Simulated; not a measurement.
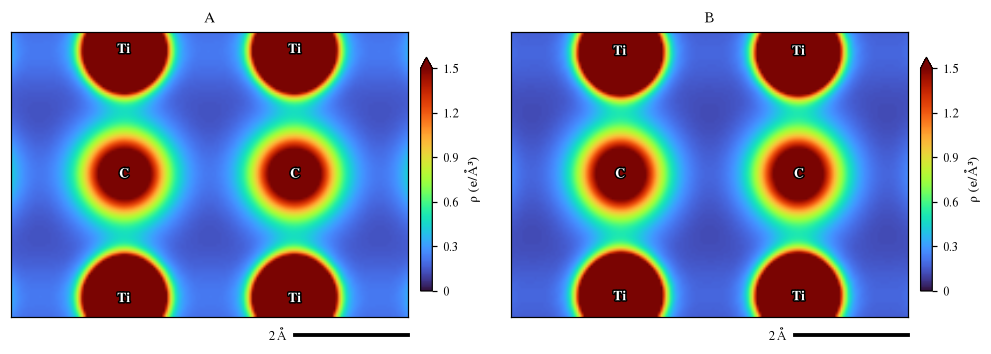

TiC. The valence electron density of two cells that differ in size and shape, on the (11̄0) plane of each (indices in the axes of the calculation cell), at one length scale and on one colour scale: B has 10.8 Å³ an atom and A 10.0.

Space group I4/mmm; computed without spin polarisation.

All numbers below come from an electronic-structure code, DFT PBE, scalar-relativistic, plane waves, PAW.

The density is the valence pseudo-density of a PAW calculation; it isn't the true density close to the nuclei.

Q: What does the compression do to the bonding and the properties?

A: From the larger cell to the smaller, one Ti–C contact goes from 2.16 to 2.20 Å, and the density at its midpoint from 0.52 to 0.48 e/Å³; the pressure goes from −12 to 5 GPa.

Run times: of two timed runs behind this (PBE single point; inputs of 2 atoms), the shorter needed 6.3 s of wall time and the longer 7.9 s, on one thread of Arm Neoverse V2. The hosts were shared, so the times are rough. The program was a development build.
